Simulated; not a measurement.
The calculation's input:

```
crystal:
  lattice:
    - [3.1593699056, 0.0, 0.0]
    - [-1.5796849528, 2.7360945982, 0.0]
    - [0.0, 0.0, 5.4508227252]
  atoms:
    - { symbol: Hf, position: [0.6666666667, 0.3333333333, 0.75] }
    - { symbol: Hf, position: [0.3333333333, 0.6666666667, 0.25] }
    - { symbol: "N", position: [0.0, 0.0, 0.0] }
    - { symbol: "N", position: [0.0, 0.0, 0.5] }
basis:
  ecutwfc: 420
kpoints:
  mp_grid: { grid: [18, 18, 8] }
  band_path:
    path:
      - [[0.0, 0.0, 0.0], [0.5, 0.0, 0.0], [0.33333333, 0.33333333, 0.0], [0.0, 0.0, 0.0], [0.0, 0.0, 0.5], [0.5, 0.0, 0.5], [0.33333333, 0.33333333, 0.5], [0.0, 0.0, 0.5]]
      - [[0.5, 0.0, 0.5], [0.5, 0.0, 0.0]]
      - [[0.33333333, 0.33333333, 0.5], [0.33333333, 0.33333333, 0.0]]
    npoints: 14
hamiltonian:
  xc: lda
scf:
  occupations: { method: gaussian, width: 0.1 }
  n_extra_bands: 10
output:
  forces: true
  stress: true
  eigenvalues: true
  populations: true
  dos: { projected: true, de: 0.02, nscf_kmesh: { grid: [27, 27, 12] } }
  bader: true
  write_density: true
  write_potential: true
  elf: true
  volumetric_format: npy
```

Command:

```sh
dft run input.yaml --threads 1 --pin off --max-ram 2560MiB --backend cpu --events-out ev --progress --plain --runs-dir out
```

Below, planes, directions and counts refer to the conventional cell (a = 3.16 Å, b = 3.16 Å, c = 5.45 Å, α = 90.00°, β = 90.00°, γ = 120.00°).

Space group P6₃/mmc; a cell that goes back to a database of computed crystals (as listed there, or changed since), not necessarily the ambient phase; computed pressure about −14 GPa in this cell.

Theory: DFT LDA, scalar-relativistic, plane waves, PAW.

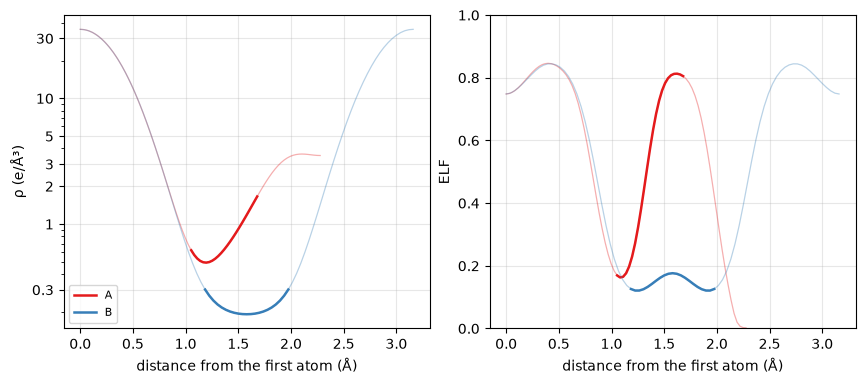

HfN. Valence charge density (pseudo) and ELF along straight lines between neighbouring atoms. Thin, pale parts lie inside the atomic spheres.

The density is the valence pseudo-density of a PAW calculation; it isn't the true density close to the nuclei.

### Which curve belongs to which contact (Hf–Hf and Hf–N)? The first atom named is at distance zero.

Curve A: Hf–N (2.28 Å): ρ at the midpoint is about 0.51 e/Å³; the ELF peaks at about 0.80 in the valence shell of N, 0.7 Å from its nucleus, and is about 0.20 at the midpoint: no shared electron pair shows on this line. Curve B: Hf–Hf (3.16 Å): the density is about 0.19 e/Å³ at the midpoint; the ELF is about 0.20 at the midpoint: no localised pair shows between them.

The LDA single point behind this (4 atoms in its input) took 71 s of wall time on one thread of Arm Neoverse V2, with a peak memory of 0.76 GiB. The host was shared, and the program was a development build.
